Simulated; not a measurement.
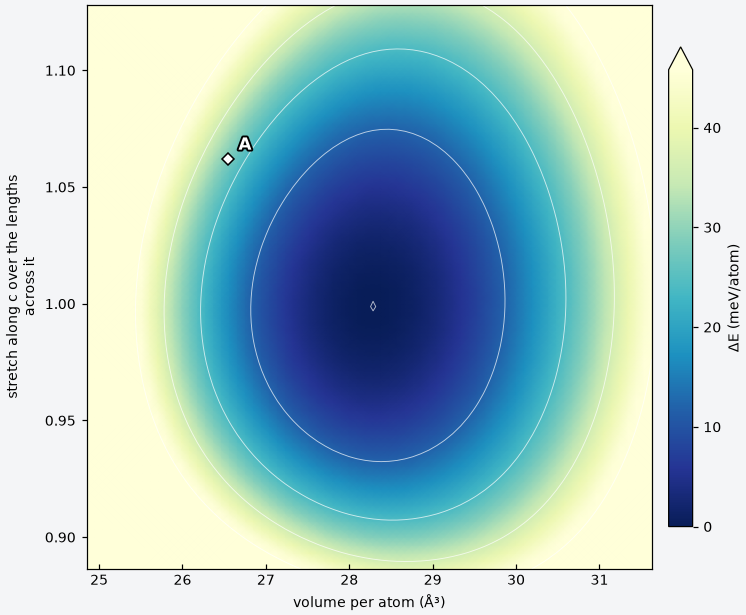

InSb (Imm2, No. 44; 2 atoms in the cell). The energy is mapped over volume and the cell's shape. Coordinates scanned: (1) volume per atom; (2) stretch along c over the lengths across it, relative to the relaxed cell. Nothing is relaxed (fractional coordinates fixed). The grid has 5 × 5 points. Points are written as (first, second). Energies: meV/atom, counted from the lowest grid point. Theory: DFT PBE, scalar-relativistic, plane waves, PAW. Settings: cutoff 420 eV, k-mesh 18×18×18, gaussian smearing 0.15 eV, no spin polarisation.

In the figure: a smooth colour map with a few white contour lines, one colour for all values above the top of the scale, the point A. Between grid points the surface is interpolated.

Which way does the force act at A, and how strong is it?

Answer. A, at (26.54 Å³, 1.062), is not a stationary point. The computed force is 23 meV/atom for each Å³ towards larger values of volume per atom and 350 meV/atom for each unit towards smaller values of the second coordinate.

PAW datasets: the set soft_1.

Cost: the run behind this (2 atoms in its input) needed 29 min of wall time on 2 threads of Arm Neoverse N1. Launch command: `dft run input.yaml --threads 2 --pin off --max-ram 4096MiB --backend cpu --events-out ev --progress --plain --runs-dir out`. The host was shared with other jobs. The program was a development build.
